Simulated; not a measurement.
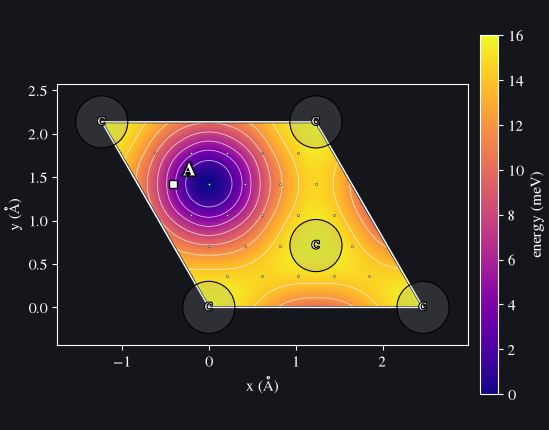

CO on a two-dimensional sheet of C (8 atoms of substrate and one adsorbate in a 2 × 2 cell). CO is moved over the surface cell; relaxed at each place: the height of the adsorbate's atoms; substrate rigid; the origin of the map has the adsorbate above C1. Places are given modulo a cell vector. The map is drawn in real space over the plane of the surface. The scan uses a 6 × 6 grid; 7 points were computed and 29 follow by symmetry. Places are given in fractions of the 1 × 1 surface cell. Energies are in meV, from the lowest grid point. Theory: DFT PBE+D3(BJ), scalar-relativistic, plane waves, PAW. Settings: cutoff 420 eV, k-mesh 6×6×1, gaussian smearing 0.1 eV, no spin polarisation.

Drawn: a smooth colour map with a few white contour lines, dots at the grid points, labelled circles for the atoms of the top layer, the outline of one cell of the plane, the point A. Between grid points the surface is interpolated.

Q: Is A at rest? If not, where is it pushed?

A: A, at (1/6, 4/6) of the cell vectors, is not a stationary point. The computed force is 0.02 eV/Å in the plane, pointing right in the picture (components 0.020 and 0.000 eV/Å).

PAW datasets: the set soft_1.

Run time: the run behind this (10 atoms in its input) took 16 min of wall time on one thread of Arm Neoverse V1. Launch command: `dft run input.yaml --threads 1 --pin off --max-ram 3072MiB --backend cpu --events-out ev --progress --plain --runs-dir out`. The host was shared with other jobs. The program was a development build.
